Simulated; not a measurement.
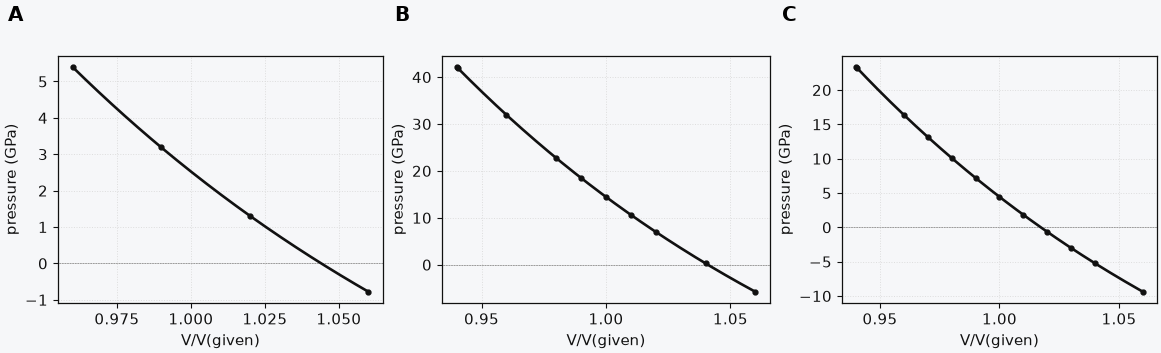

Each panel shows the pressure against V/V(given) for one of these solids: CdS, P6_3mc (No. 186), 25.0 Å³/atom; TaN, Fm-3m (No. 225), 10.3 Å³/atom; ZrN, Fm-3m (No. 225), 11.9 Å³/atom.

How it was computed, with an electronic-structure code: periodic Kohn-Sham DFT of a crystal at fixed atoms, scaled to the stated factor times the given cell; pressure positive in compression, energy less spherical unpolarised free atoms. Level: PBE.

Q: Match the panels to the solids.

A: A is CdS (pressure from −0.779 GPa to 5.400 GPa); B is TaN (pressure from −5.8 GPa to 42.2 GPa); C is ZrN (pressure from −9.4 GPa to 23.4 GPa).

For CdS, limits of the calculation: field gradient without spin-orbit coupling on heavy atoms; the atomic fractions, and in a volume scan the shape, are frozen while scaling, which makes layered, chain and framework solids too stiff.

For TaN, limits of the calculation: no spin-orbit coupling on heavy atoms.

Time and hardware: 26 timed runs behind this (inputs of 2 to 4 atoms) took 2 to 27 s of wall time each (median 2.4 s), on one thread of various Arm Neoverse and Intel Xeon processors. The hosts were shared with other jobs. The program was a development build.
